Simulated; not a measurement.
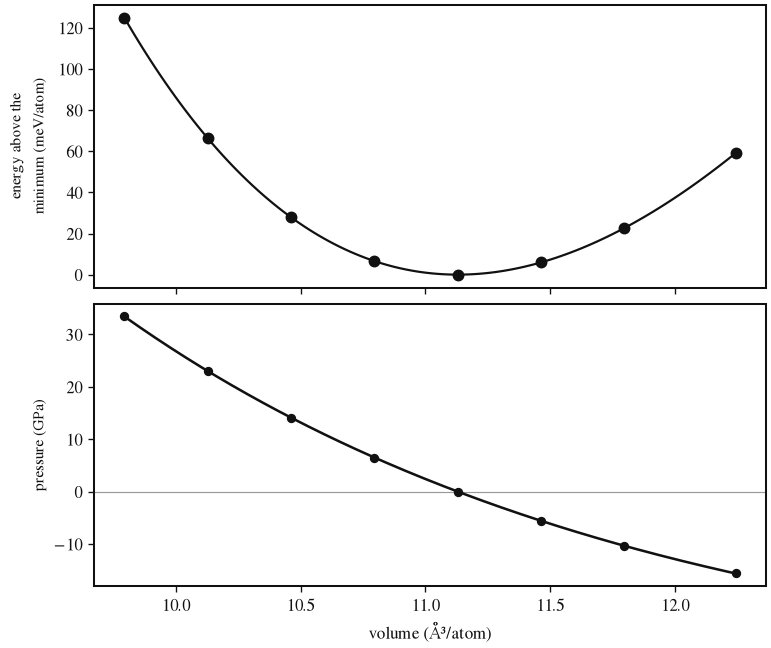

Plotted: energy above the minimum and pressure against volume for AlGa₃N₄, space group Pm (No. 6).

Cell as given: a = 5.139 Å, b = 3.163 Å, c = 5.477 Å, α = 90.00°, β = 90.04°, γ = 90.00°; 8 atoms.

How it was computed, with an electronic-structure code: third-order Birch-Murnaghan fit to density functional energies at scaled volumes of the given relaxed cell, shape and atoms relaxed at each volume (as far as symmetry leaves them free); energies count from the fitted minimum; plane waves with PAW datasets, Γ-centred k mesh. Level: r2SCAN, no spin polarisation.

```
       setting     value
   wave cutoff    500 eV
        k mesh     6×8×4
   occupations  Gaussian
smearing width   0.02 eV
```

> How stiff is the solid, and where is its volume at rest?

A third-order Birch–Murnaghan fit gives V0 = 11.13 Å³/atom, B0 = 200 GPa and B′ = 4.2.

> What does the pressure do across the range?

It falls from 33.44 GPa at volume 9.794 Å³/atom to −15.63 GPa at 12.243 Å³/atom, and changes sign near 11.13 Å³/atom.

Wall time of the runs with 8 atoms in the input, where recorded: r2SCAN fixed-volume relaxation (7 runs), 30 to 52 s each on 2 threads of Intel Xeon 6975P-C (Granite Rapids); r2SCAN cell relaxation, 2.4 min on 2 threads of Arm Neoverse V1. Each time covers all that its run computed. The hosts were shared with other jobs. The program was a development build.
